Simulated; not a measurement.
# Li (Lithium) (Im-3m): further runs

One crystal, Li (Lithium), is run at these levels: revPBE; tasks: single point, equation of state.

Program: an electronic-structure code. These are calculated values, not measurements. Logs are shortened: lines on timing, memory, paths and dates and some standing lists are left out, and cuts for length are marked.

## Step 1: The structure

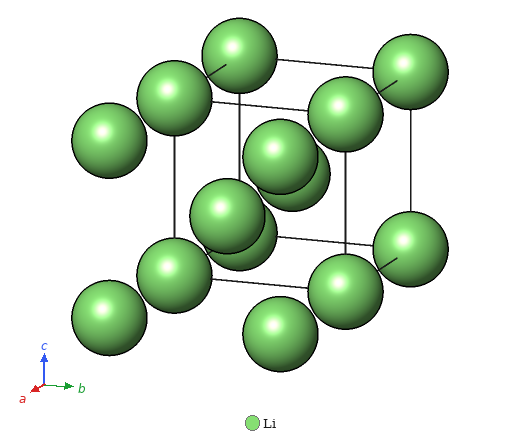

The structure, seen slightly off an axis (lithium green).

## Step 2: Single point, revPBE, 20.31 Å³/atom (volume scaled by 0.94)

File input.yaml:

```yaml
crystal:
  lattice:
    - [-1.7188307657, 1.7188307657, 1.7188307657]
    - [1.7188307657, -1.7188307657, 1.7188307657]
    - [1.7188307657, 1.7188307657, -1.7188307657]
  atoms:
    - { symbol: Li, position: [0.0, 0.0, 0.0] }
hamiltonian:
  xc: revpbe
  pseudopotentials: { kind: paw }
kpoints:
  mp_grid: { grid: [11, 11, 11] }
scf:
  occupations: { method: fermi_dirac, width: 0.05 }
output:
  forces: true
  stress: true
  eigenvalues: true
  write_density: true
  write_potential: true
  elf: true
  volumetric_format: npy
```

Potentials or basis: built-in PAW.

The run is started by

```sh
$ dft run input.yaml --threads 2 --pin off --max-ram 5120MiB --backend cpu --events-out ev --progress --plain --runs-dir out
```

The program printed:

```text
Warning: RAYON_NUM_THREADS=2 ignored (pool sized by the plan → 2); use --threads N
Engine: dft, aarch64-unknown-linux-gnu
Pseudopotentials: kind: paw
Pseudopotential: Li, paw, valence charge 3, recommended cutoff 420 eV (normal), Li.paw
Functional definition: revPBE
  parameter kappa = 1.245
  parameter beta = 0.06672455060314922
  exchange = pbe_x(kappa = kappa, mu = beta*pi^2/3)
  correlation = pbe_c(beta = beta)
Crystal: 1 atoms, lattice volume = 20.312 Å³
Basis set: ecut = 420 eV, 381 PW (Γ), exchange–correlation on 40×40×40 points (8 copies of the dense FFT grid, shifted against one another)
Bands: 6, of which v1, the nominal top of the filled ones, is band 2 counted from 1 (1 counted from 0)
Symmetry: 48 space group operations
Space group: Im-3m (ITA 229), of the structure as read, at distance tolerance 2.7e-5 Å
k-points: 56 of 1331
Non-local potential: Li, projectors of the file, l = 0: 3, l = 1: 2, l = 2: 1
PAW form: soft (Blöchl's): semilocal exchange-correlation on the pseudo side does not see the compensation charge
PAW one-centre angular grid: Li, 110 points (default); XC on 64 Gauss nodes
Initial density: superposition of atomic densities (neutral atoms: chi_scale 0, normalization atom), corrected by the library's trained network
Initial wavefunctions: pseudopotential atomic-orbital guess
Functional: x = revpbe(κ = 1.245, μ = 0.2195149727645171), c = pbe(β = 0.06672455060314922)
SCF iter   1: F=—  HF=-205.262942 eV  |F-HF|=—  |Δ(HF+E_count)|=         —  Δρ=1.21e-3  dr2=8.56e-5  ethr=1.77e-3  ⟨swp⟩=4.2  Hψ=2643  notcnv=0
preconditioner: auto → none  [metal: Δε(μ)=0.177 eV  Ē_g=10.712 eV  σ=0.050 eV  W_gap=0.49  n_scr=0 (ndim 8)  ℏωp=8.2 eV  f_vac=0.000  D(μ)=0.47/eV (n_scr^D=0)]
SCF iter   2: F=—  HF=-205.262732 eV  |F-HF|=—  |Δ(HF+E_count)|=   2.10e-4  Δρ=5.17e-4  dr2=1.67e-5  ethr=2.85e-6  ⟨swp⟩=2.1  Hψ=845  notcnv=0
SCF iter   3: F=—  HF=-205.262690 eV  |F-HF|=—  |Δ(HF+E_count)|=   4.22e-5  Δρ=2.85e-5  dr2=1.72e-7  ethr=5.57e-7  ⟨swp⟩=2.0  Hψ=407  notcnv=0
iter 4 did not close the SCF: its close was put off for the readings that it lacked (scf_convergence_deferred on its scf_iter line)
SCF iter   4: F=-205.262690 eV  HF=-205.262690 eV  |F-HF|=2.31e-9  |Δ(HF+E_count)|=   1.21e-7  Δρ=4.10e-6  dr2=1.46e-9  ethr=5.73e-9  ⟨swp⟩=2.0  Hψ=406  notcnv=0
iter 5 did not close the SCF: its close was put off for the readings that it lacked (scf_convergence_deferred on its scf_iter line)
SCF iter   5: F=-205.262690 eV  HF=-205.262690 eV  |F-HF|=1.09e-11  |Δ(HF+E_count)|=   1.97e-9  Δρ=5.32e-7  dr2=2.69e-11  ethr=4.87e-11  ⟨swp⟩=2.5  Hψ=407  notcnv=0
SCF iter   6: F=-205.262690 eV  HF=-205.262690 eV  |F-HF|=2.84e-14  |Δ(HF+E_count)|=  1.26e-11  Δρ=1.61e-8  dr2=2.78e-14  ethr=1.00e-12  ⟨swp⟩=2.8  Hψ=1103  notcnv=0
SCF 1 converged in 6 iterations: F = -205.262690 eV  dr2 = 2.78e-14
SCF converged after 6 iterations
Free energy (F): -205.262690 eV
Harris-Foulkes:  -205.262690 eV  (|F-HF|=2.84e-14)
Internal energy: -205.259007 eV  (E = F + TS)
E sigma→0 (E₀):  -205.260848 eV
Entropy (-TS):   -0.003682 eV (-3.682 meV/atom)
Fermi energy:    1.108501 eV
--- Per-component energies (eV) ---
  E_band       = -91.405916
  E_kinetic    = 21.196817
  E_local      = -132.285594  (includes V_loc(G=0)·N_el)
  E_nonlocal   = -33.275148
  E_hartree    = 39.299745
  E_xc         = -10.139071
  E_vxc        = -12.971086  (∫ρ·V_xc dr)
  E_paw        = -21.457811  (= ΣΔE_a)
  E_vpaw       = -12.670394  (= ΣTr[D̂ρ^β])
  E_aug_tail   = 0.000001  (compensation charges beyond the density's cutoff)
  E_ewald      = -68.597946
  E_smearing   = -0.003682  (= −TS)
  E_closure    = -0.000000  (closes the sum)
  Σ components = -205.262690   (vs F -205.262690, Δ=0.00e0)
--- Forces (eV/Å), atoms counted from 1 ---
  atom   1  Li     0.00000000     0.00000000     0.00000000
  max |Σ_I F_I| component: 1.05e-32 eV/Å
--- Stress (GPa, compression-positive) ---
        0.544083       0.000000      -0.000000
        0.000000       0.544083      -0.000000
       -0.000000       0.000000       0.544083
  P = ⅓ Tr σ = 0.5441 GPa (5.441 kbar)
--- Band table (eV; the first three rows and the last of 56) ---
  k-point 0: bands = ["-45.5667", "-2.5029", "15.8757", "15.8757", "15.8757", "20.4320"]
  k-point 1: bands = ["-45.5653", "-2.3451", "14.7508", "15.1295", "15.5874", "18.7044"]
  k-point 2: bands = ["-45.5613", "-1.8713", "12.0104", "13.8609", "14.8516", "17.2267"]
  k-point 55: bands = ["-45.5358", "5.6395", "6.7676", "6.7676", "8.9121", "9.9713"]
```

Run time: 0.5 s. Hardware: 2 threads of Arm Neoverse V1, shared host; peak memory 0.24 GiB.

Results:

| Property | Result |
| --- | --- |
| Free energy | -205.2627 eV |
| Pressure | 0.5 GPa |
| Band gap on the k mesh | none (metal or under the smearing width) |

Caveat: the potentials were made for another functional, which shifts forces and pressure.

## Step 3: Single point, revPBE, 20.74 Å³/atom (volume scaled by 0.96)

File input.yaml:

```yaml
crystal:
  lattice:
    - [-1.7309356065, 1.7309356065, 1.7309356065]
    - [1.7309356065, -1.7309356065, 1.7309356065]
    - [1.7309356065, 1.7309356065, -1.7309356065]
  atoms:
    - { symbol: Li, position: [0.0, 0.0, 0.0] }
hamiltonian:
  xc: revpbe
  pseudopotentials: { kind: paw }
kpoints:
  mp_grid: { grid: [11, 11, 11] }
scf:
  occupations: { method: fermi_dirac, width: 0.05 }
output:
  forces: true
  stress: true
  eigenvalues: true
```

Potentials or basis: built-in PAW.

The run is started by

```sh
$ dft run input.yaml --threads 2 --pin off --max-ram 5120MiB --backend cpu --events-out ev --progress --plain --runs-dir out
```

It took 0.4 s on 2 threads of Arm Neoverse V1, shared host; peak memory 0.24 GiB.

Results (log left out):

| Quantity | Value |
| --- | --- |
| Free energy | -205.2637 eV |
| Pressure | 0.2 GPa |
| Band gap on the k mesh | none (metal or under the smearing width) |

Caveat: the potentials were made for another functional, which shifts forces and pressure.

## Step 4: Single point, revPBE, 21.18 Å³/atom (volume scaled by 0.98)

File input.yaml:

```yaml
crystal:
  lattice:
    - [-1.7428734707, 1.7428734707, 1.7428734707]
    - [1.7428734707, -1.7428734707, 1.7428734707]
    - [1.7428734707, 1.7428734707, -1.7428734707]
  atoms:
    - { symbol: Li, position: [0.0, 0.0, 0.0] }
hamiltonian:
  xc: revpbe
  pseudopotentials: { kind: paw }
kpoints:
  mp_grid: { grid: [11, 11, 11] }
scf:
  occupations: { method: fermi_dirac, width: 0.05 }
output:
  forces: true
  stress: true
  eigenvalues: true
  write_density: true
  write_potential: true
  elf: true
  volumetric_format: npy
```

The run is started by

```sh
$ dft run input.yaml --threads 2 --pin off --max-ram 5120MiB --backend cpu --events-out ev --progress --plain --runs-dir out
```

It took 0.49 s on 2 threads of Arm Neoverse V1, shared host; peak memory 0.25 GiB.

Results (log left out):

| Property | Result |
| --- | --- |
| Free energy | -205.2640 eV |
| Pressure | 0.0 GPa |
| Band gap on the k mesh | none (metal or under the smearing width) |

Caveat: the potentials were made for another functional, which shifts forces and pressure.

## Step 5: Single point, revPBE, 21.61 Å³/atom

input.yaml: that of step 4 with these lines changed.

```diff
@@ -2,5 +2,5 @@
   lattice:
-    - [-1.7428734707, 1.7428734707, 1.7428734707]
-    - [1.7428734707, -1.7428734707, 1.7428734707]
-    - [1.7428734707, 1.7428734707, -1.7428734707]
+    - [-1.75465, 1.75465, 1.75465]
+    - [1.75465, -1.75465, 1.75465]
+    - [1.75465, 1.75465, -1.75465]
   atoms:
```

The run is started by

```sh
$ dft run input.yaml --threads 2 --pin off --max-ram 5120MiB --backend cpu --events-out ev --progress --plain --runs-dir out
```

Run time: 0.5 s. Hardware: 2 threads of Arm Neoverse V1, shared host; peak memory 0.25 GiB.

It converged, with:

```
Free energy            : -205.2636 eV
Pressure               : -0.3 GPa
Band gap on the k mesh : none (metal or under the smearing width)
```

Caveat: the potentials were made for another functional, which shifts forces and pressure.

## Step 6: Single point, revPBE, 22.04 Å³/atom (volume scaled by 1.02)

File input.yaml:

```yaml
crystal:
  lattice:
    - [-1.7662705373, 1.7662705373, 1.7662705373]
    - [1.7662705373, -1.7662705373, 1.7662705373]
    - [1.7662705373, 1.7662705373, -1.7662705373]
  atoms:
    - { symbol: Li, position: [0.0, 0.0, 0.0] }
hamiltonian:
  xc: revpbe
  pseudopotentials: { kind: paw }
kpoints:
  mp_grid: { grid: [11, 11, 11] }
scf:
  occupations: { method: fermi_dirac, width: 0.05 }
output:
  forces: true
  stress: true
  eigenvalues: true
```

Potentials or basis: built-in PAW.

The run is started by

```sh
$ dft run input.yaml --threads 2 --pin off --max-ram 5120MiB --backend cpu --events-out ev --progress --plain --runs-dir out
```

It took 0.43 s on 2 threads of Arm Neoverse V1, shared host; peak memory 0.24 GiB.

The run converged. Its results:

```yaml
Free_energy: -205.2625 eV
Pressure: -0.5 GPa
Band_gap_on_the_k_mesh: none (metal or under the smearing width)
```

Caveat: the potentials were made for another functional, which shifts forces and pressure.

## Step 7: Single point, revPBE, 22.47 Å³/atom (volume scaled by 1.04)

File input.yaml:

```yaml
crystal:
  lattice:
    - [-1.7777401479, 1.7777401479, 1.7777401479]
    - [1.7777401479, -1.7777401479, 1.7777401479]
    - [1.7777401479, 1.7777401479, -1.7777401479]
  atoms:
    - { symbol: Li, position: [0.0, 0.0, 0.0] }
hamiltonian:
  xc: revpbe
  pseudopotentials: { kind: paw }
kpoints:
  mp_grid: { grid: [11, 11, 11] }
scf:
  occupations: { method: fermi_dirac, width: 0.05 }
output:
  forces: true
  stress: true
  eigenvalues: true
  write_density: true
  write_potential: true
  elf: true
  volumetric_format: npy
```

The run is started by

```sh
$ dft run input.yaml --threads 2 --pin off --max-ram 5120MiB --backend cpu --events-out ev --progress --plain --runs-dir out
```

Run time: 0.51 s. Hardware: 2 threads of Arm Neoverse V1, shared host; peak memory 0.25 GiB.

It converged, with:

* Free energy: -205.2608 eV
* Pressure: -0.7 GPa
* Band gap on the k mesh: none (metal or under the smearing width)

Caveat: the potentials were made for another functional, which shifts forces and pressure.

## Step 8: Single point, revPBE, 22.91 Å³/atom (volume scaled by 1.06)

File input.yaml:

```yaml
crystal:
  lattice:
    - [-1.7890636389, 1.7890636389, 1.7890636389]
    - [1.7890636389, -1.7890636389, 1.7890636389]
    - [1.7890636389, 1.7890636389, -1.7890636389]
  atoms:
    - { symbol: Li, position: [0.0, 0.0, 0.0] }
hamiltonian:
  xc: revpbe
  pseudopotentials: { kind: paw }
kpoints:
  mp_grid: { grid: [11, 11, 11] }
scf:
  occupations: { method: fermi_dirac, width: 0.05 }
output:
  forces: true
  stress: true
  eigenvalues: true
```

The run is started by

```sh
$ dft run input.yaml --threads 2 --pin off --max-ram 5120MiB --backend cpu --events-out ev --progress --plain --runs-dir out
```

It took 0.43 s on 2 threads of Arm Neoverse V1, shared host; peak memory 0.24 GiB.

The run converged. Its results:

* Free energy: -205.2586 eV
* Pressure: -0.9 GPa
* Band gap on the k mesh: none (metal or under the smearing width)

Caveat: the potentials were made for another functional, which shifts forces and pressure.

## Step 9: Equation of state, revPBE

Potentials or basis: built-in PAW.

No new run: the results of the series are fitted here.

What came out:

```
Equilibrium volume                      : 21.12 Å³/atom
Bulk modulus                            : 13.0 GPa
Pressure derivative of the bulk modulus : 3.3
```

Energy against volume, from the lowest point:
| volume (Å³/atom) | energy (meV/atom) |
| --- | --- |
| 20.312 | 1.33 |
| 20.744 | 0.28 |
| 21.177 | 0.00 |
| 21.609 | 0.44 |
| 22.041 | 1.52 |
| 22.473 | 3.21 |
| 22.905 | 5.45 |

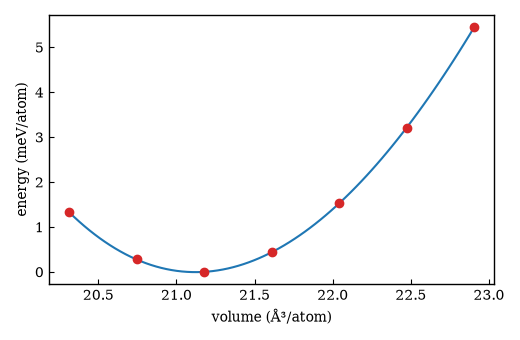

E(V) and its fit.

Caveat: the potentials were made for another functional, which shifts forces and pressure.

## Step 10: Comparison with measurements

Step 9. The cell as given is a measured one (21.61 Å³/atom); revPBE puts the equilibrium volume -2.3 % from it, thermal expansion not counted.
